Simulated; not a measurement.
The calculation's input:

```
crystal:
  lattice:
    - [2.6862131167, -2.6862804191, -0.0195708549]
    - [2.6862131167, 2.6862804191, -0.0195708549]
    - [-2.6489319062, 0.0, 4.8689975849]
  atoms:
    - { symbol: Ti, position: [0.1251059418, 0.8748940582, 0.25], spin: 1.0 }
    - { symbol: Ti, position: [0.8748940582, 0.1251059418, 0.75], spin: 1.0 }
    - { symbol: O, position: [0.3314172325, 0.0816314283, 0.6629499159] }
    - { symbol: O, position: [0.6685827675, 0.9183685717, 0.3370500841] }
    - { symbol: O, position: [0.9183685717, 0.6685827675, 0.8370500841] }
    - { symbol: O, position: [0.0816314283, 0.3314172325, 0.1629499159] }
basis:
  ecutwfc: 500
kpoints:
  mp_grid: { grid: [8, 8, 6] }
  band_path:
    path:
      - [[0.0, 0.0, 0.0], [0.0, 0.0, 0.5], [-0.42329207, 0.42329207, 0.5]]
      - [[-0.57670793, -0.42329207, 0.5], [-0.5, -0.5, 0.5], [0.0, 0.0, 0.0], [-0.5, 0.5, 0.0]]
      - [[-0.5, 0.0, 0.5], [0.0, 0.0, 0.0], [-0.5, 0.0, 0.0]]
    npoints: 14
hamiltonian:
  xc: r2scan
scf:
  occupations: { method: gaussian, width: 0.02 }
  n_extra_bands: 15
output:
  forces: true
  stress: true
  eigenvalues: true
  populations: true
  dos: { projected: true, de: 0.02, nscf_kmesh: { grid: [12, 12, 9] } }
  bader: true
  write_density: true
  write_potential: true
  elf: true
  volumetric_format: npy
magnetization:
  spin_polarized: true
```

Run with:

```sh
dft run input.yaml --threads 1 --pin off --max-ram 2560MiB --backend cpu --events-out ev --progress --plain --runs-dir out
```

Below, planes, directions and counts refer to the conventional cell (a = 3.80 Å, b = 3.80 Å, c = 9.70 Å, α = 89.98°, β = 89.98°, γ = 90.00°).

Space group I4₁/amd (the run itself found C2/c); a cell that goes back to a database of computed crystals (as listed there, or changed since), not necessarily the ambient phase; computed pressure about −5 GPa in this cell; the program warned that a starting moment wasn't kept; spin-polarised, but the moments vanished.

Method: DFT r2SCAN, scalar-relativistic, plane waves, PAW.

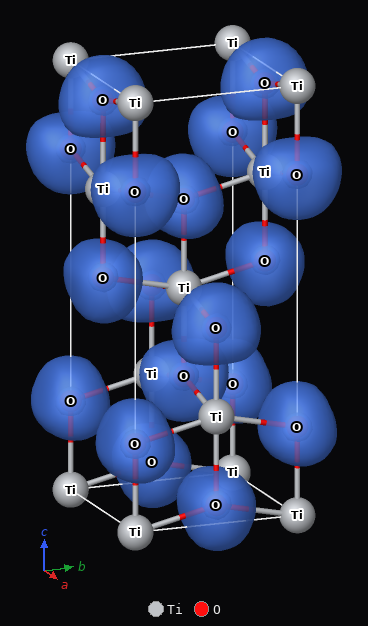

TiO$_{2}$. Isosurface of the ELF at 0.65 (blue), seen slightly off an axis. Core shells and regions of very low density are left out. Sticks mark near contacts.

Core electrons are frozen (PAW), and the valence fields are smoothed inside the atomic spheres.

Where are the electrons localised?

Answer. The surface consists of eight regions wrapped around O (the valence shell of each), counted in one cell of 12 atoms. Regions shared between cells count once.

Values along some short contacts:
Ti–O (1.95 Å): the ELF peaks at about 0.85 in the valence shell of O, 0.6 Å from its nucleus, and is about 0.20 at the midpoint; no localised pair shows between them. Ti–O (2.00 Å): the ELF peaks at about 0.85 in the valence shell of O, 0.6 Å from its nucleus, and is about 0.20 at the midpoint; no shared electron pair shows on this line.

Run time: the r2SCAN single point behind this (6 atoms in its input) took 7.9 min on one thread of AMD EPYC (Zen 3), with a peak memory of 1.3 GiB. The host was shared, and the program was a development build.
